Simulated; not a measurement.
# Two runs on Ti$_{3}$Si

System: Ti$_{3}$Si (P1, 8 atoms in the cell).
Method of run 1: DFT PBEsol, scalar-relativistic, plane waves, PAW, no spin polarisation.

The structure derives from a Materials Project entry. Text and figures count atoms from 1; the logs count them from 0 in places.

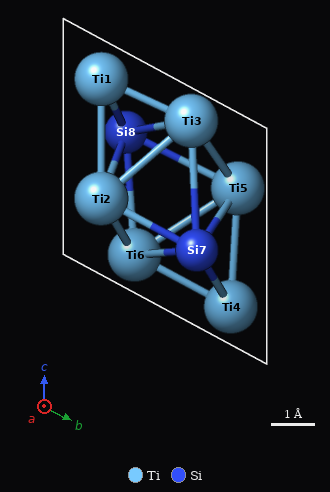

The structure (ball-and-stick view of the cell of the calculation, set on other vectors, along the a axis; atoms are numbered from 1 in the order of the input). An atom can appear more than once, as a periodic image.

**Input, run 1**
```yaml
crystal:
  lattice:
    - [5.4945689503, -0.1072876214, 0.0037204]
    - [-2.8401982808, 4.8099374287, -0.1062423664]
    - [0.0029804308, -0.0965572936, 4.6268746615]
  atoms:
    - { symbol: Ti, position: [0.3570426196, 0.1878721053, 0.7639995322] }
    - { symbol: Ti, position: [0.8636033957, 0.1866349577, 0.7065800434] }
    - { symbol: Ti, position: [0.769582609, 0.6289933469, 0.786683226] }
    - { symbol: Ti, position: [0.6620874131, 0.8232522336, 0.2494613194] }
    - { symbol: Ti, position: [0.1777173341, 0.8573342249, 0.3081519755] }
    - { symbol: Ti, position: [0.1895103057, 0.3505121916, 0.2045733528] }
    - { symbol: Si, position: [0.3335889007, 0.6566628611, 0.7455757339] }
    - { symbol: Si, position: [0.6468674221, 0.3087380787, 0.2349748169] }
basis:
  ecutwfc: 420
kpoints:
  mp_grid: { grid: [12, 12, 10] }
hamiltonian:
  xc: pbesol
scf:
  occupations: { method: gaussian, width: 0.15 }
output:
  forces: true
  stress: true
  eigenvalues: true
```

Command:
```bash
dft run input.yaml --threads 2 --pin off --max-ram 5120MiB --backend cpu --events-out ev --progress --plain --runs-dir out
```

Hardware: 2 threads of Arm Neoverse N1, 24 GiB of memory available, shared host.

**Output, shortened to warnings, some set-up lines, iterations and results (run 1)**
```
Basis set: ecut = 420 eV, 2355 PW (Γ), exchange–correlation on 80×80×64 points (8 copies of the dense FFT grid, shifted against one another)
Symmetry: 1 space group operations
k-points: 724 of 1440 (time reversal used)
Initial density: superposition of atomic densities (neutral atoms: chi_scale 0, normalization atom), corrected by the library's trained network
[...]
SCF iter   1: F=—  HF=-16089.155438 eV  |F-HF|=—  |Δ(HF+E_count)|=         —  Δρ=9.38e-3  dr2=1.16e-1  ethr=1.77e-3  ⟨swp⟩=6.1  Hψ=140180  notcnv=0
SCF iter   2: F=—  HF=-16089.138524 eV  |F-HF|=—  |Δ(HF+E_count)|=   1.69e-2  Δρ=4.31e-3  dr2=2.33e-2  ethr=1.45e-4  ⟨swp⟩=1.4  Hψ=42428  notcnv=0  defer=23
SCF iter   3: F=—  HF=-16089.134261 eV  |F-HF|=—  |Δ(HF+E_count)|=   4.26e-3  Δρ=8.88e-4  dr2=9.72e-4  ethr=2.92e-5  ⟨swp⟩=2.0  Hψ=42603  notcnv=0  defer=23
SCF iter   4: F=—  HF=-16089.134127 eV  |F-HF|=—  |Δ(HF+E_count)|=   1.34e-4  Δρ=2.66e-4  dr2=8.69e-5  ethr=1.21e-6  ⟨swp⟩=2.0  Hψ=45869  notcnv=0  defer=23
SCF iter   5: F=—  HF=-16089.134112 eV  |F-HF|=—  |Δ(HF+E_count)|=   1.55e-5  Δρ=5.55e-5  dr2=4.06e-6  ethr=1.09e-7  ⟨swp⟩=2.9  Hψ=72628  notcnv=0  defer=116
SCF iter   6: F=—  HF=-16089.134111 eV  |F-HF|=—  |Δ(HF+E_count)|=   6.53e-7  Δρ=1.86e-5  dr2=4.49e-7  ethr=5.08e-9  ⟨swp⟩=2.0  Hψ=46156  notcnv=0  defer=173
SCF iter   7: F=-16089.134111 eV  HF=-16089.134111 eV  |F-HF|=2.57e-8  |Δ(HF+E_count)|=   6.69e-8  Δρ=5.14e-6  dr2=3.64e-8  ethr=1.25e-10  ⟨swp⟩=9.0  Hψ=132016  notcnv=0
SCF 1 converged in 7 iterations: F = -16089.134111 eV  dr2 = 3.64e-8
SCF converged after 7 iterations
Free energy (F): -16089.134111 eV
Harris-Foulkes:  -16089.134111 eV  (|F-HF|=2.57e-8)
Internal energy: -16089.041864 eV  (E = F + TS)
E sigma→0 (E₀):  -16089.087987 eV
Entropy (-TS):   -0.092247 eV (-11.531 meV/atom)
Fermi energy:    14.011136 eV
--- Per-component energies (eV) ---
  E_band       = -814.498973
  E_kinetic    = 1738.118486
  E_local      = -5258.640186  (includes V_loc(G=0)·N_el)
  E_nonlocal   = 112.121665
  E_hartree    = 2231.893032
  E_xc         = -698.056075
  E_vxc        = -834.057236  (∫ρ·V_xc dr)
  E_paw        = -7137.785460  (= ΣΔE_a)
  E_vpaw       = -1035.826961  (= ΣTr[D̂ρ^β])
  E_aug_tail   = 0.000729  (compensation charges beyond the density's cutoff)
  E_ewald      = -7077.593482
  E_core_change = 0.899427  (= ΣΔE_core)
  E_smearing   = -0.092247  (= −TS)
  E_closure    = 0.000000  (closes the sum)
  Σ components = -16089.134111   (vs F -16089.134111, Δ=0.00e0)
--- Forces (eV/Å), atoms counted from 1 ---
  atom   1  Ti    -0.63204059    -1.49171007    -1.00783637
  atom   2  Ti    -1.46322631    -1.23751569     0.04423827
  atom   3  Ti     2.86756923     1.58558441    -0.35720094
  atom   4  Ti    -0.23432807     0.83185522     0.28702612
  atom   5  Ti    -0.30704016    -1.95041700    -0.63291278
  atom   6  Ti    -0.53470202     0.08856131     1.09140444
  atom   7  Si    -0.77565337     1.19616228    -0.21752758
  atom   8  Si     1.07942838     0.97752068     0.79280734
  max |Σ_I F_I| component: 4.11e-5 eV/Å
--- Stress (GPa, compression-positive) ---
        4.217501       5.173755       0.978355
        5.173755       6.529652       2.323734
        0.978355       2.323734      -0.918171
  P = ⅓ Tr σ = 3.2763 GPa (32.763 kbar)
```

The input of run 2 differs as follows (lines with − go, lines with + come):
```diff
-    - [5.4945689503, -0.1072876214, 0.0037204]
-    - [-2.8401982808, 4.8099374287, -0.1062423664]
-    - [0.0029804308, -0.0965572936, 4.6268746615]
+    - [6.0141140347, 0.1198840006, -0.2705001072]
+    - [-2.9032344273, 4.6169658894, 0.2150399327]
+    - [-0.2166989724, 0.0738085351, 4.4465398221]
-    - { symbol: Ti, position: [0.3570426196, 0.1878721053, 0.7639995322] }
-    - { symbol: Ti, position: [0.8636033957, 0.1866349577, 0.7065800434] }
-    - { symbol: Ti, position: [0.769582609, 0.6289933469, 0.786683226] }
-    - { symbol: Ti, position: [0.6620874131, 0.8232522336, 0.2494613194] }
-    - { symbol: Ti, position: [0.1777173341, 0.8573342249, 0.3081519755] }
-    - { symbol: Ti, position: [0.1895103057, 0.3505121916, 0.2045733528] }
-    - { symbol: Si, position: [0.3335889007, 0.6566628611, 0.7455757339] }
-    - { symbol: Si, position: [0.6468674221, 0.3087380787, 0.2349748169] }
+    - { symbol: Ti, position: [0.3180588844, 0.1723956842, 0.7791153827] }
+    - { symbol: Ti, position: [0.8404719509, 0.1705071798, 0.741460072] }
+    - { symbol: Ti, position: [0.8402195999, 0.6527692798, 0.7507224948] }
+    - { symbol: Ti, position: [0.6563636291, 0.8298251198, 0.2426416594] }
+    - { symbol: Ti, position: [0.1584506437, 0.8262466384, 0.2449089909] }
+    - { symbol: Ti, position: [0.1741577302, 0.3449260596, 0.2353803315] }
+    - { symbol: Si, position: [0.3283078307, 0.6525511934, 0.7446877831] }
+    - { symbol: Si, position: [0.6839697311, 0.350778845, 0.2610832855] }
```

What does this change do to the results?

With the same functional and potentials, run 2 lies 38.7 meV per atom lower. The pressure goes from 3.28 to −1.34 GPa. The largest force goes from 3.296 to 2.029 eV/Å. The volume per atom goes from 15.10 to 15.59 Å³. The number of SCF iterations is the same. The plane waves at Γ go from 2355 to 2437.

**Output, shortened to warnings, some set-up lines, iterations and results (run 2)**
```
Basis set: ecut = 420 eV, 2437 PW (Γ), exchange–correlation on 90×80×60 points (8 copies of the dense FFT grid, shifted against one another)
Symmetry: 1 space group operations
k-points: 724 of 1440 (time reversal used)
Initial density: superposition of atomic densities (neutral atoms: chi_scale 0, normalization atom), corrected by the library's trained network
[...]
SCF iter   1: F=—  HF=-16089.463186 eV  |F-HF|=—  |Δ(HF+E_count)|=         —  Δρ=8.03e-3  dr2=5.60e-2  ethr=1.77e-3  ⟨swp⟩=6.0  Hψ=138838  notcnv=0
SCF iter   2: F=—  HF=-16089.447352 eV  |F-HF|=—  |Δ(HF+E_count)|=   1.58e-2  Δρ=3.78e-3  dr2=1.41e-2  ethr=7.00e-5  ⟨swp⟩=2.6  Hψ=62389  notcnv=0  defer=15
SCF iter   3: F=—  HF=-16089.443577 eV  |F-HF|=—  |Δ(HF+E_count)|=   3.77e-3  Δρ=7.66e-4  dr2=9.67e-4  ethr=1.76e-5  ⟨swp⟩=2.6  Hψ=58885  notcnv=0  defer=15
SCF iter   4: F=—  HF=-16089.443381 eV  |F-HF|=—  |Δ(HF+E_count)|=   1.97e-4  Δρ=2.19e-4  dr2=6.50e-5  ethr=1.21e-6  ⟨swp⟩=2.0  Hψ=46025  notcnv=0  defer=15
SCF iter   5: F=—  HF=-16089.443355 eV  |F-HF|=—  |Δ(HF+E_count)|=   2.55e-5  Δρ=4.58e-5  dr2=3.06e-6  ethr=8.12e-8  ⟨swp⟩=3.0  Hψ=74724  notcnv=0  defer=45
SCF iter   6: F=—  HF=-16089.443355 eV  |F-HF|=—  |Δ(HF+E_count)|=   5.09e-7  Δρ=1.51e-5  dr2=3.13e-7  ethr=3.82e-9  ⟨swp⟩=2.0  Hψ=45485  notcnv=0  defer=85
SCF iter   7: F=-16089.443354 eV  HF=-16089.443354 eV  |F-HF|=1.47e-8  |Δ(HF+E_count)|=   5.41e-8  Δρ=3.48e-6  dr2=2.18e-8  ethr=1.25e-10  ⟨swp⟩=8.5  Hψ=128878  notcnv=0
SCF 1 converged in 7 iterations: F = -16089.443354 eV  dr2 = 2.18e-8
SCF converged after 7 iterations
Free energy (F): -16089.443354 eV
Harris-Foulkes:  -16089.443354 eV  (|F-HF|=1.47e-8)
Internal energy: -16089.358835 eV  (E = F + TS)
E sigma→0 (E₀):  -16089.401095 eV
Entropy (-TS):   -0.084519 eV (-10.565 meV/atom)
Fermi energy:    13.510979 eV
--- Per-component energies (eV) ---
  E_band       = -855.695727
  E_kinetic    = 1728.719242
  E_local      = -5320.403255  (includes V_loc(G=0)·N_el)
  E_nonlocal   = 109.738471
  E_hartree    = 2244.528821
  E_xc         = -695.243878
  E_vxc        = -830.323046  (∫ρ·V_xc dr)
  E_paw        = -7135.672180  (= ΣΔE_a)
  E_vpaw       = -1032.483786  (= ΣTr[D̂ρ^β])
  E_aug_tail   = 0.000691  (compensation charges beyond the density's cutoff)
  E_ewald      = -7021.926174
  E_core_change = 0.899427  (= ΣΔE_core)
  E_smearing   = -0.084519  (= −TS)
  E_closure    = 0.000000  (closes the sum)
  Σ components = -16089.443354   (vs F -16089.443354, Δ=0.00e0)
--- Forces (eV/Å), atoms counted from 1 ---
  atom   1  Ti     1.83228037     0.19331520    -0.84876914
  atom   2  Ti    -0.21986683     0.09878443     0.31133317
  atom   3  Ti    -0.51614088     0.52088216    -0.18363729
  atom   4  Ti    -0.34306104    -0.50671210     0.21016970
  atom   5  Ti     0.40350558    -0.06090021     0.26073758
  atom   6  Ti    -0.46632869    -0.50504382     0.86232556
  atom   7  Si    -0.27403285     0.99746152    -0.15388122
  atom   8  Si    -0.41637767    -0.73778825    -0.45828457
  max |Σ_I F_I| component: 2.20e-5 eV/Å
--- Stress (GPa, compression-positive) ---
      -10.196739      -3.132733       5.053437
       -3.132733       3.839746      -2.776254
        5.053437      -2.776254       2.344966
  P = ⅓ Tr σ = -1.3373 GPa (-13.373 kbar)
```

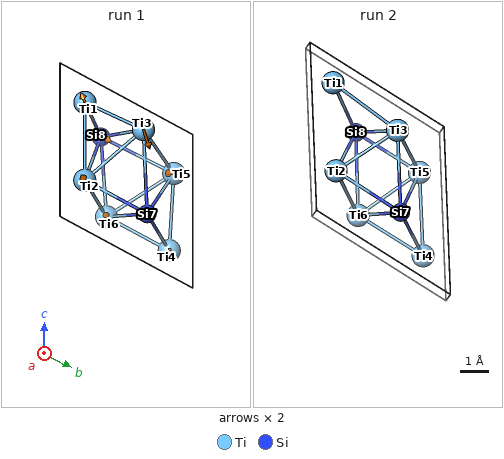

The two input geometries at one scale (ball-and-stick view of the cell of the calculation, set on other vectors, along the a axis). The orange arrows on the first give the shifts of the atoms relative to the cell, with their mean removed, magnified 2 times. Ti3 moves most relative to the cell: 0.42 Å. Largest moves by element: Ti 0.42 Å, Si 0.25 Å. (The mean shift of all atoms is removed.) The drawn cell changes as follows: a 4.628 → 4.452 Å (−3.8 %), b 5.401 → 5.667 Å (+4.9 %), c 5.496 → 6.021 Å (+9.6 %), α 118.3° → 124.4°, β 90.1° → 84.7°, γ 92.1° → 91.3°; the volume changes by +3.2 %. Among the contacts that change: Ti3–Si7 2.489 → 3.079 Å, Ti1–Ti3 2.311 → 2.879 Å, Ti5–Si8 2.521 → 2.975 Å, Ti1–Ti5 3.025 → 2.583 Å.

**The two runs side by side**

```tsv
quantity	run 1	run 2
outcome	converged	converged
free energy per atom (eV)	−2011.1418	−2011.1804
energy per atom, smearing taken to zero (eV)	−2011.1360	−2011.1751
gap on the mesh (eV)	0.00	0.00
pressure (GPa)	3.28	−1.34
volume per atom (Å³)	15.10	15.59
largest force (eV/Å)	3.296	2.029
SCF iterations	7	7
irreducible k-points	724	724
plane waves at Γ	2355	2437
wall time (shared host)	6.7 min	7.4 min
```
